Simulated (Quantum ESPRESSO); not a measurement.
# Run report: Bi, geometry relaxation

The run: geometry relaxation of Bi (P-1, 2 atoms in the cell). Method and program: Kohn-Sham DFT of a periodic cell, BP86 with D3(BJ) two-body, GBRV 1.5 PBE, no spin polarisation (Quantum ESPRESSO 7.5).

The structure derives from an entry of the Crystallography Open Database.

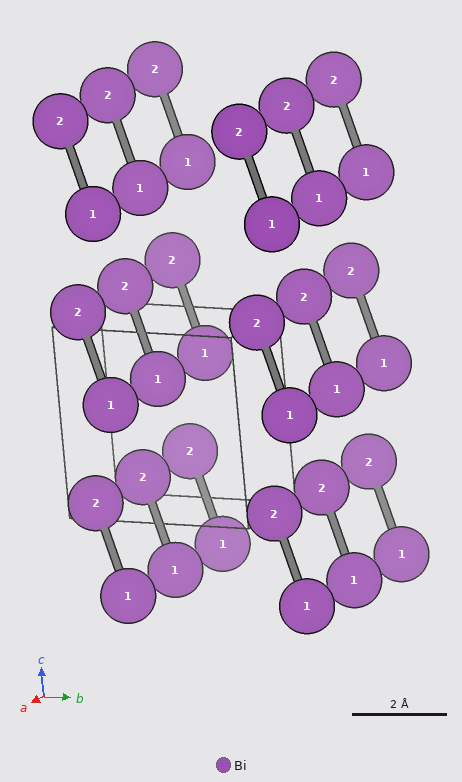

The input geometry (ball-and-stick view of the cell of the calculation, set on other vectors, repeated 2 × 2 × 2, seen slightly off an axis; atoms are numbered from 1 in the order of the input). An atom can appear more than once, as a periodic image. Near neighbours in the periodic cell (some may lie outside the picture): Bi has 1 Bi at 2.18 Å.

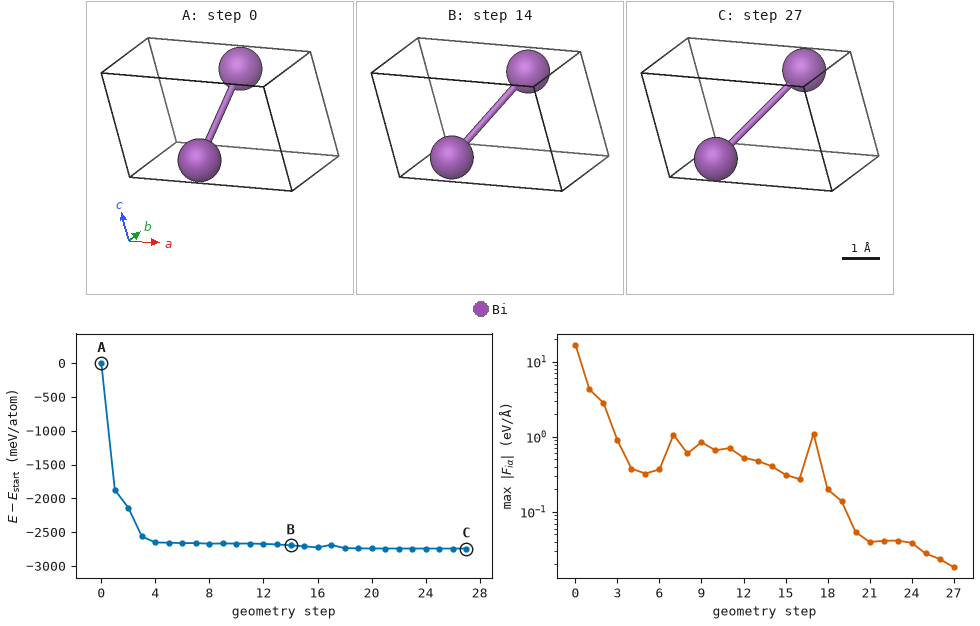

Frames of the relaxation (ball-and-stick view of the cell of the calculation, seen at an oblique angle) above the curves, on which the letters mark them (steps are counted from 0).

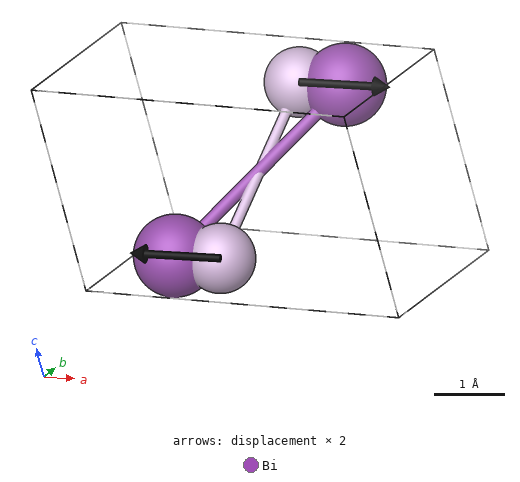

Start (faint) and end (solid) with the displacements as black arrows, magnified 2 times (ball-and-stick view of the cell of the calculation, seen at an oblique angle). The largest moves, 0.69 Å, are those of Bi1 and Bi2. The lattice vectors keep their values. Among the contacts that change: Bi1–Bi2 4.223 → 3.161 Å. New near contacts form: Bi1–Bi2 (4.06 → 3.06 Å), Bi1–Bi2 (4.22 → 3.16 Å). Among the angles that change: Bi2–Bi1–Bi2 135.1° → 92.2°, Bi1–Bi1–Bi2 62.3° → 69.8°, Bi1–Bi1–Bi2 117.7° → 110.2°. The space group stays P-1 (No. 2). The energy falls by 2742 meV per atom in 27 geometry steps. The largest force component goes from 17 to 0.018 eV/Å. (Atoms are counted from 1 in the order of the input.)

These pictures come from the run below.

The input:
```python
import numpy as np
from ase.calculators.espresso import Espresso, EspressoProfile
from ase.io import read

atoms = read('POSCAR')

input_data = {
    'control': {'calculation': 'scf', 'prefix': 'pwscf', 'outdir': './tmp', 'tprnfor': True, 'tstress': True, 'disk_io': 'low'},
    'system': {'ecutwfc': 45.0, 'ecutrho': 360.0, 'nbnd': 22, 'input_dft': 'bp', 'occupations': 'smearing', 'smearing': 'mv', 'degauss': 0.00734986, 'vdw_corr': 'grimme-d3', 'dftd3_version': 4, 'dftd3_threebody': False},
    'electrons': {'conv_thr': 4e-10, 'electron_maxstep': 120, 'mixing_beta': 0.5},
}
pseudopotentials = {'Bi': 'bi_pbe_v1.uspp.F.UPF'}
profile = EspressoProfile(command='pw.x', pseudo_dir='pseudo')
dft = Espresso(profile=profile, input_data=input_data, pseudopotentials=pseudopotentials, kpts=(3, 3, 5), koffset=(0, 0, 0))
atoms.calc = dft

from ase.optimize import LBFGS
done = LBFGS(atoms, trajectory='opt.traj').run(fmax=0.02, steps=30)
print('converged', done)
print(f'energy {atoms.get_potential_energy():.8f} eV')
print('forces (eV/A)')
print(np.round(atoms.get_forces(), 6))
print('stress (eV/A^3, Voigt)')
print(np.round(atoms.get_stress(), 8))
print(f'Fermi level {dft.get_fermi_level():.4f} eV')
```

File POSCAR:
```
Bi
1.0
    3.3877149200     -3.0303949100      0.0556109700
    3.3898471700      3.0327231700     -0.0019158400
   -1.1442031600     -0.0295181300      3.0605892200
Bi
2
Direct
    0.3926656000      0.2174774300      0.1420387700
    0.6073344000      0.7825225700      0.8579612300
```

Command:
```bash
OMP_NUM_THREADS=1 python run.py
```

The program's output:
```
Step          Energy          fmax
LBFGS:    0    -5047.285317       18.204510
LBFGS:    1    -5051.031710        4.421187
LBFGS:    2    -5051.564958        3.148833
LBFGS:    3    -5052.411156        1.373279
LBFGS:    4    -5052.588410        0.457131
LBFGS:    5    -5052.596005        0.424811
LBFGS:    6    -5052.606413        0.488886
LBFGS:    7    -5052.607783        1.128104
LBFGS:    8    -5052.624552        0.771076
LBFGS:    9    -5052.617565        0.928433
LBFGS:   10    -5052.621700        0.803866
LBFGS:   11    -5052.619441        0.832199
LBFGS:   12    -5052.631144        0.721087
LBFGS:   13    -5052.645080        0.612894
LBFGS:   14    -5052.673972        0.426104
LBFGS:   15    -5052.700807        0.323139
LBFGS:   16    -5052.736109        0.325942
LBFGS:   17    -5052.658769        1.168110
LBFGS:   18    -5052.754922        0.219592
LBFGS:   19    -5052.762334        0.150759
LBFGS:   20    -5052.766968        0.080605
LBFGS:   21    -5052.767596        0.054139
LBFGS:   22    -5052.767752        0.047525
LBFGS:   23    -5052.767913        0.042789
LBFGS:   24    -5052.768104        0.039441
LBFGS:   25    -5052.768408        0.034242
LBFGS:   26    -5052.768644        0.028409
LBFGS:   27    -5052.768802        0.018794
converged True
energy -5052.76880221 eV
forces (eV/A)
[[-0.001106 -0.018376  0.003783]
 [ 0.001106  0.018376 -0.003783]]
stress (eV/A^3, Voigt)
[ 0.02110753  0.00404724 -0.00258278 -0.00030299  0.0196146  -0.00115045]
Fermi level 11.4856 eV
```

Trajectory as extended XYZ (Å, eV, eV/Å), 28 frames, from step=0 to step=27:
```
2
Lattice="3.3877 -3.0304 0.0556 3.3898 3.0327 -0.0019 -1.1442 -0.0295 3.0606" Properties=species:S:1:pos:R:3:forces:R:3 step=0 energy=-5047.28532
Bi    1.9049   -0.5346    0.4561    2.2669  16.9446   6.2566
Bi    3.7284    0.5074    2.6581   -2.2669 -16.9446  -6.2566
2
Lattice="3.3877 -3.0304 0.0556 3.3898 3.0327 -0.0019 -1.1442 -0.0295 3.0606" Properties=species:S:1:pos:R:3:forces:R:3 step=1 energy=-5051.03171
Bi    1.9298   -0.3484    0.5249   -1.1103   4.2795  -0.0131
Bi    3.7035    0.3212    2.5894    1.1103  -4.2795   0.0131
2
Lattice="3.3877 -3.0304 0.0556 3.3898 3.0327 -0.0019 -1.1442 -0.0295 3.0606" Properties=species:S:1:pos:R:3:forces:R:3 step=2 energy=-5051.56496
Bi    1.9085   -0.2803    0.5212   -1.2497   2.8384  -0.5450
Bi    3.7249    0.2531    2.5931    1.2497  -2.8384   0.5450
2
Lattice="3.3877 -3.0304 0.0556 3.3898 3.0327 -0.0019 -1.1442 -0.0295 3.0606" Properties=species:S:1:pos:R:3:forces:R:3 step=3 energy=-5052.41116
Bi    1.8327   -0.1069    0.4891   -0.8223   0.8991  -0.6334
Bi    3.8007    0.0797    2.6252    0.8223  -0.8991   0.6334
2
Lattice="3.3877 -3.0304 0.0556 3.3898 3.0327 -0.0019 -1.1442 -0.0295 3.0606" Properties=species:S:1:pos:R:3:forces:R:3 step=4 energy=-5052.58841
Bi    1.7761    0.0050    0.4598   -0.3759  -0.0502  -0.2553
Bi    3.8572   -0.0322    2.6544    0.3759   0.0502   0.2553
2
Lattice="3.3877 -3.0304 0.0556 3.3898 3.0327 -0.0019 -1.1442 -0.0295 3.0606" Properties=species:S:1:pos:R:3:forces:R:3 step=5 energy=-5052.59601
Bi    1.7634    0.0207    0.4532   -0.3247  -0.1884  -0.1988
Bi    3.8700   -0.0479    2.6611    0.3247   0.1884   0.1988
2
Lattice="3.3877 -3.0304 0.0556 3.3898 3.0327 -0.0019 -1.1442 -0.0295 3.0606" Properties=species:S:1:pos:R:3:forces:R:3 step=6 energy=-5052.60641
Bi    1.7474    0.0295    0.4451   -0.3683  -0.2570  -0.1933
Bi    3.8859   -0.0567    2.6692    0.3683   0.2570   0.1933
2
Lattice="3.3877 -3.0304 0.0556 3.3898 3.0327 -0.0019 -1.1442 -0.0295 3.0606" Properties=species:S:1:pos:R:3:forces:R:3 step=7 energy=-5052.60778
Bi    1.5913    0.1249    0.3644   -0.3605  -1.0636   0.1067
Bi    4.0421   -0.1521    2.7499    0.3605   1.0636  -0.1067
2
Lattice="3.3877 -3.0304 0.0556 3.3898 3.0327 -0.0019 -1.1442 -0.0295 3.0606" Properties=species:S:1:pos:R:3:forces:R:3 step=8 energy=-5052.62455
Bi    1.6855    0.0761    0.4102   -0.4802  -0.6010  -0.0527
Bi    3.9479   -0.1033    2.7041    0.4802   0.6010   0.0527
2
Lattice="3.3877 -3.0304 0.0556 3.3898 3.0327 -0.0019 -1.1442 -0.0295 3.0606" Properties=species:S:1:pos:R:3:forces:R:3 step=9 energy=-5052.61756
Bi    1.6516    0.1007    0.3921   -0.3769  -0.8473   0.0448
Bi    3.9818   -0.1279    2.7221    0.3769   0.8473  -0.0448
2
Lattice="3.3877 -3.0304 0.0556 3.3898 3.0327 -0.0019 -1.1442 -0.0295 3.0606" Properties=species:S:1:pos:R:3:forces:R:3 step=10 energy=-5052.62170
Bi    1.6802    0.0825    0.4068   -0.4557  -0.6615  -0.0315
Bi    3.9532   -0.1097    2.7075    0.4557   0.6615   0.0315
2
Lattice="3.3877 -3.0304 0.0556 3.3898 3.0327 -0.0019 -1.1442 -0.0295 3.0606" Properties=species:S:1:pos:R:3:forces:R:3 step=11 energy=-5052.61944
Bi    1.6754    0.0874    0.4039   -0.4353  -0.7092  -0.0141
Bi    3.9580   -0.1146    2.7104    0.4353   0.7092   0.0141
2
Lattice="3.3877 -3.0304 0.0556 3.3898 3.0327 -0.0019 -1.1442 -0.0295 3.0606" Properties=species:S:1:pos:R:3:forces:R:3 step=12 energy=-5052.63114
Bi    1.6875    0.0682    0.4130   -0.4862  -0.5285  -0.0652
Bi    3.9458   -0.0954    2.7013    0.4862   0.5285   0.0652
2
Lattice="3.3877 -3.0304 0.0556 3.3898 3.0327 -0.0019 -1.1442 -0.0295 3.0606" Properties=species:S:1:pos:R:3:forces:R:3 step=13 energy=-5052.64508
Bi    1.6891    0.0501    0.4183   -0.4792  -0.3721  -0.0871
Bi    3.9442   -0.0773    2.6959    0.4792   0.3721   0.0871
2
Lattice="3.3877 -3.0304 0.0556 3.3898 3.0327 -0.0019 -1.1442 -0.0295 3.0606" Properties=species:S:1:pos:R:3:forces:R:3 step=14 energy=-5052.67397
Bi    1.6735    0.0161    0.4224   -0.4065  -0.0955  -0.0846
Bi    3.9599   -0.0433    2.6919    0.4065   0.0955   0.0846
2
Lattice="3.3877 -3.0304 0.0556 3.3898 3.0327 -0.0019 -1.1442 -0.0295 3.0606" Properties=species:S:1:pos:R:3:forces:R:3 step=15 energy=-5052.70081
Bi    1.6363   -0.0076    0.4175   -0.3128   0.0782  -0.0221
Bi    3.9970   -0.0196    2.6968    0.3128  -0.0782   0.0221
2
Lattice="3.3877 -3.0304 0.0556 3.3898 3.0327 -0.0019 -1.1442 -0.0295 3.0606" Properties=species:S:1:pos:R:3:forces:R:3 step=16 energy=-5052.73611
Bi    1.5683   -0.0224    0.4030   -0.2732   0.1774   0.0116
Bi    4.0650   -0.0047    2.7113    0.2732  -0.1774  -0.0116
2
Lattice="3.3877 -3.0304 0.0556 3.3898 3.0327 -0.0019 -1.1442 -0.0295 3.0606" Properties=species:S:1:pos:R:3:forces:R:3 step=17 energy=-5052.65877
Bi    1.3745   -0.0386    0.3565    1.1026   0.2515   0.2923
Bi    4.2589    0.0114    2.7578   -1.1026  -0.2515  -0.2923
2
Lattice="3.3877 -3.0304 0.0556 3.3898 3.0327 -0.0019 -1.1442 -0.0295 3.0606" Properties=species:S:1:pos:R:3:forces:R:3 step=18 energy=-5052.75492
Bi    1.5339   -0.0129    0.3925   -0.2002   0.0869   0.0241
Bi    4.0994   -0.0143    2.7218    0.2002  -0.0869  -0.0241
2
Lattice="3.3877 -3.0304 0.0556 3.3898 3.0327 -0.0019 -1.1442 -0.0295 3.0606" Properties=species:S:1:pos:R:3:forces:R:3 step=19 energy=-5052.76233
Bi    1.5126   -0.0096    0.3869   -0.1394   0.0482   0.0311
Bi    4.1208   -0.0176    2.7274    0.1394  -0.0482  -0.0311
2
Lattice="3.3877 -3.0304 0.0556 3.3898 3.0327 -0.0019 -1.1442 -0.0295 3.0606" Properties=species:S:1:pos:R:3:forces:R:3 step=20 energy=-5052.76697
Bi    1.4673   -0.0060    0.3767    0.0522   0.0295   0.0539
Bi    4.1661   -0.0212    2.7376   -0.0522  -0.0295  -0.0539
2
Lattice="3.3877 -3.0304 0.0556 3.3898 3.0327 -0.0019 -1.1442 -0.0295 3.0606" Properties=species:S:1:pos:R:3:forces:R:3 step=21 energy=-5052.76760
Bi    1.4816   -0.0053    0.3803   -0.0284   0.0234   0.0397
Bi    4.1518   -0.0219    2.7340    0.0284  -0.0234  -0.0397
2
Lattice="3.3877 -3.0304 0.0556 3.3898 3.0327 -0.0019 -1.1442 -0.0295 3.0606" Properties=species:S:1:pos:R:3:forces:R:3 step=22 energy=-5052.76775
Bi    1.4785   -0.0043    0.3800   -0.0138   0.0195   0.0411
Bi    4.1549   -0.0229    2.7343    0.0138  -0.0195  -0.0411
2
Lattice="3.3877 -3.0304 0.0556 3.3898 3.0327 -0.0019 -1.1442 -0.0295 3.0606" Properties=species:S:1:pos:R:3:forces:R:3 step=23 energy=-5052.76791
Bi    1.4755   -0.0022    0.3806    0.0010   0.0103   0.0415
Bi    4.1578   -0.0250    2.7337   -0.0010  -0.0103  -0.0415
2
Lattice="3.3877 -3.0304 0.0556 3.3898 3.0327 -0.0019 -1.1442 -0.0295 3.0606" Properties=species:S:1:pos:R:3:forces:R:3 step=24 energy=-5052.76810
Bi    1.4740    0.0003    0.3827    0.0074  -0.0010   0.0387
Bi    4.1593   -0.0275    2.7316   -0.0074   0.0010  -0.0387
2
Lattice="3.3877 -3.0304 0.0556 3.3898 3.0327 -0.0019 -1.1442 -0.0295 3.0606" Properties=species:S:1:pos:R:3:forces:R:3 step=25 energy=-5052.76841
Bi    1.4730    0.0042    0.3888    0.0081  -0.0181   0.0279
Bi    4.1603   -0.0314    2.7255   -0.0081   0.0181  -0.0279
2
Lattice="3.3877 -3.0304 0.0556 3.3898 3.0327 -0.0019 -1.1442 -0.0295 3.0606" Properties=species:S:1:pos:R:3:forces:R:3 step=26 energy=-5052.76864
Bi    1.4732    0.0055    0.3952    0.0037  -0.0236   0.0154
Bi    4.1601   -0.0327    2.7191   -0.0037   0.0236  -0.0154
2
Lattice="3.3877 -3.0304 0.0556 3.3898 3.0327 -0.0019 -1.1442 -0.0295 3.0606" Properties=species:S:1:pos:R:3:forces:R:3 step=27 energy=-5052.76880
Bi    1.4739    0.0040    0.4012   -0.0011  -0.0184   0.0038
Bi    4.1594   -0.0312    2.7131    0.0011   0.0184  -0.0038
```

Results in brief:

- outcome: converged
- space group (tolerance 0.01 Å): P-1 (2)
- electrons treated: 30
- free energy: −5052.7692 eV
- Fermi energy: 11.486 eV
- gap on the k-point mesh: none (metallic)
- pressure: −1.21 GPa
- final volume: 63.07 Å³
- largest force (length of the vector) at the end: 0.019 eV/Å
- final cell: a = 4.546 Å, b = 4.548 Å, c = 3.268 Å, α = 105.51°, β = 104.09°, γ = 83.63°
- hardware: 1 thread of Intel Xeon (Sapphire Rapids), 16 GiB of memory available, shared host
- wall time: 8.1 min
- peak memory: 0.23 GiB

Notes:

Further notes kept with the run: potentials made for another functional; negative rho. Points of doubt noted for this run: coarse mesh; potentials made for another functional. Spin–orbit coupling is left out, which matters for Bi.
